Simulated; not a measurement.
```
Ge
1.0
     2.87012    2.87012    0.00000
    -2.87012    2.87012    0.00000
     0.00000    0.00000    5.44786
Ge
4
Direct
  0.50000 0.00000 0.75000
  0.50000 0.50000 0.50000
  0.00000 0.50000 0.25000
  0.00000 0.00000 0.00000
```

Space group I4₁/amd; a structure from a database of computed crystals, not necessarily the ambient phase; changed on purpose from its base cell (uniaxial strain along c, a, b and atoms relaxed: -4.0 %).

Theory: DFT r2SCAN, scalar-relativistic, plane waves, PAW.

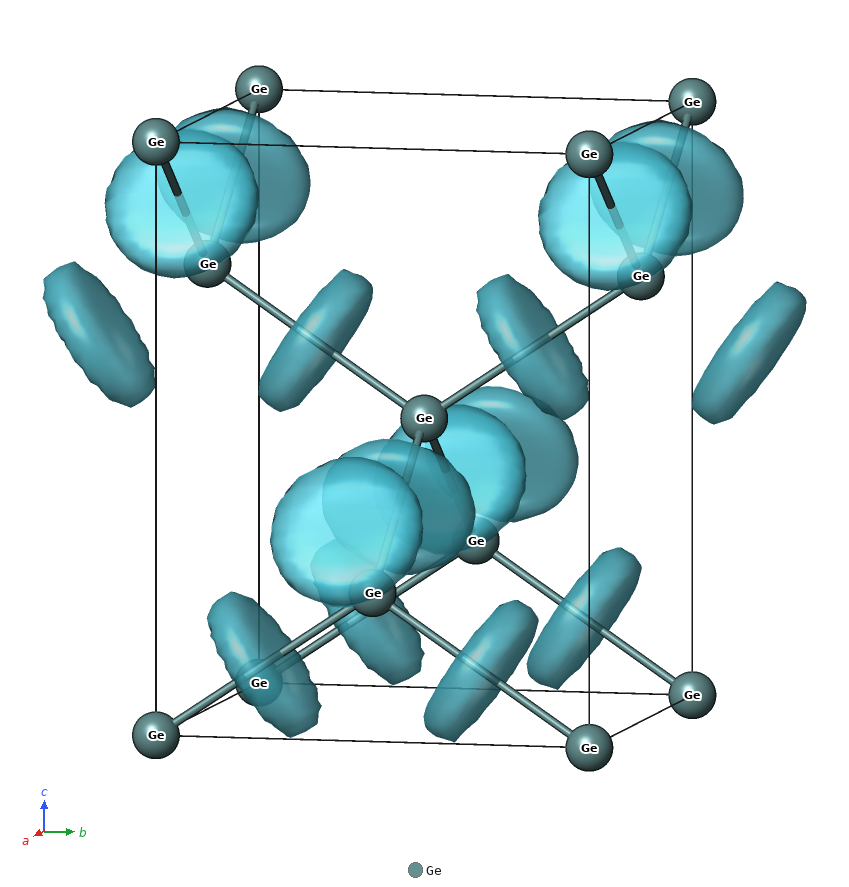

Ge. Isosurface of the electron localisation function at 0.65 (cyan), seen slightly off an axis. Core shells and regions of very low density are left out. Sticks mark near contacts.

Core electrons are frozen (PAW), and the valence fields are smoothed inside the atomic spheres.

Question: Describe the localisation domains.

Answer: At this value the surface marks out eight regions between bonded Ge–Ge atoms (shared pairs), counted in one cell of 4 atoms. Any copies at cell faces, edges or corners count once.

Values along some short contacts:
Ge–Ge (2.44 Å): the ELF peaks at about 0.80 between the atoms (a shared electron pair).

Cost: the r2SCAN cell relaxation behind this (4 atoms in its input) took 99 s of wall time on one thread of Intel Xeon Platinum 8375C (Ice Lake), with a peak memory of 0.71 GiB. The command was `dft run input.yaml --threads 1 --pin off --max-ram 2560MiB --backend cpu --events-out ev --progress --plain --runs-dir out`. The host was shared, and the program was a development build.
